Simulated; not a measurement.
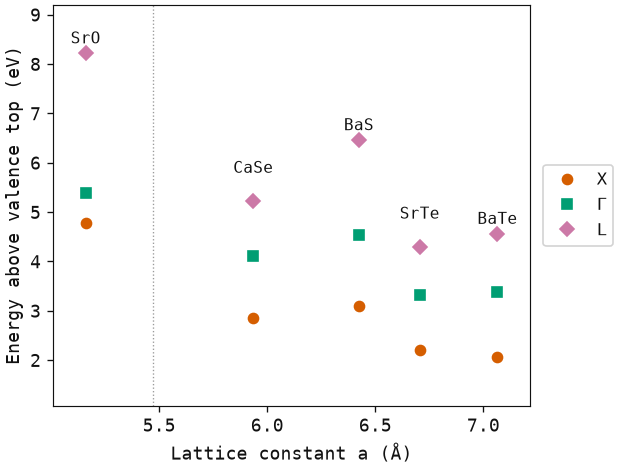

Lowest conduction level at each named k point, counted from the valence-band top at Γ, for six rocksalt crystals against the lattice constant, each in a cell relaxed with r2SCAN. All by the program with HSE06, with spin-orbit coupling, no moments; potentials: built-in PAW set.

```
compound  a (Å)  k mesh  X (eV)  Γ (eV)  L (eV)
     SrO  5.160   6×6×6    4.77    5.39    8.21
    CaSe  5.935   4×4×4    2.85    4.10    5.22
     BaS  6.424   4×4×4    3.09    4.53    6.45
    SrTe  6.705   4×4×4    2.19    3.31    4.29
    BaTe  7.065   4×4×4    2.05    3.37    4.55
```

Question: MgSe (a = 5.473 Å, dotted line) is left out. Estimate its value at Γ.

Answer: A straight line through the other values at Γ gives 4.96 eV. The run gives 2.50 eV at X, 3.39 eV at Γ and 4.58 eV at L, so the line misses by 1.56 eV: a straight line in the lattice constant doesn't capture this level.

Question: With the valence top at Γ, which of these have their lowest conduction level there too?

Answer: Not one of them; SrO has it at X, MgSe has it at X, CaSe has it at X, BaS has it at X, SrTe has it at X and BaTe has it at X.

The PAW data sets were made with another functional. SrO, SrTe and BaTe: the k mesh is thin for exact exchange. MgSe, CaSe and BaS: the k mesh is coarse, so the values aren't converged, least of all with exact exchange.

Time and hardware: 6 timed runs behind this (inputs of 2 atoms) needed 33 s to 7.4 min of wall time each (median 2.1 min), on 2 threads of various AMD EPYC, Arm Neoverse and Intel Xeon processors (where recorded), plus one NVIDIA H100 GPU for one of the runs. Some hosts were shared, and the program was a development build.
